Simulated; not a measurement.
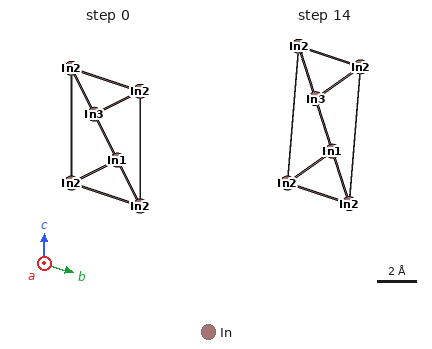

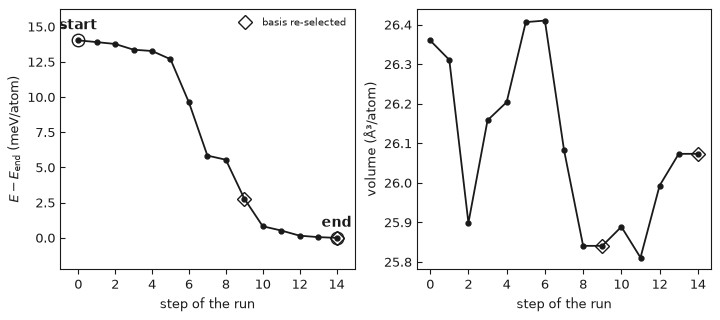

First and last geometry of a relaxation of a crystal of In (set up in Im-3m), with the history of the run. A ball-and-stick model of the cell of the calculation, seen along the a axis.

Case: 3 of 3 Tl sites taken by In, cell and atoms relaxed.

These are results of an electronic-structure code, DFT PBE+D3(BJ), scalar-relativistic, plane waves, PAW, not measurements. Set-up: plane-wave cutoff 420 eV; k-point mesh 12 × 12 × 12; occupations gaussian; smearing width 0.1 eV; no spin polarisation; cell and atoms relaxed; force threshold 0.015 eV/Å; at most 60 steps.

> What do the curves and the structures tell?

It converged. The atoms keep their places relative to the cell (all moves are under 0.005 Å). Cell: a = b 3.750 → 3.369 Å (−10.2 %), c 6.218 → 7.293 Å (+17.3 %), α 107.5° → 103.4°, β 107.5° → 103.4°. Volume −1.1 %. Some distances before and after: In1–In1 3.750 → 3.369 Å, In1–In2 3.247 → 3.310 Å. The space group (tolerance 0.01 Å) goes from Im-3m (No. 229) to I4/mmm (No. 139). Over 12 accepted moves (14 points after the start) the energy falls by 14.0 meV per atom. All forces vanish by symmetry, so only the cell relaxes. Pressure: −0.08 GPa at the start and −0.14 GPa at the end. At 2 points the geometry stayed and the basis and grid were re-selected for the new cell (energy shift of 2.8 meV per atom at most each time). The run took 2.9 min on 1 thread of Arm Neoverse V2 (shared host), peak memory 0.52 GiB.

```
step  E − E(0), meV/atom  pressure, GPa  volume, Å³/atom                      note
   0                0.00          -0.08           26.360                          
   1               -0.12           0.00           26.311                          
   2               -0.26           0.62           25.899                          
   3               -0.66           0.21           26.158                          
   4               -0.76           0.14           26.204                          
   5               -1.34          -0.20           26.407                          
   6               -4.41          -0.40           26.411                          
   7               -8.19          -0.36           26.083                          
   8               -8.48           0.06           25.841                          
   9              -11.24           0.29           25.841  same geometry, new basis
  10              -13.21           0.16           25.889                          
  11              -13.51           0.35           25.811                          
  12              -13.88           0.03           25.993                          
  13              -13.98          -0.14           26.074                          
  14              -14.03          -0.14           26.074  same geometry, new basis
```
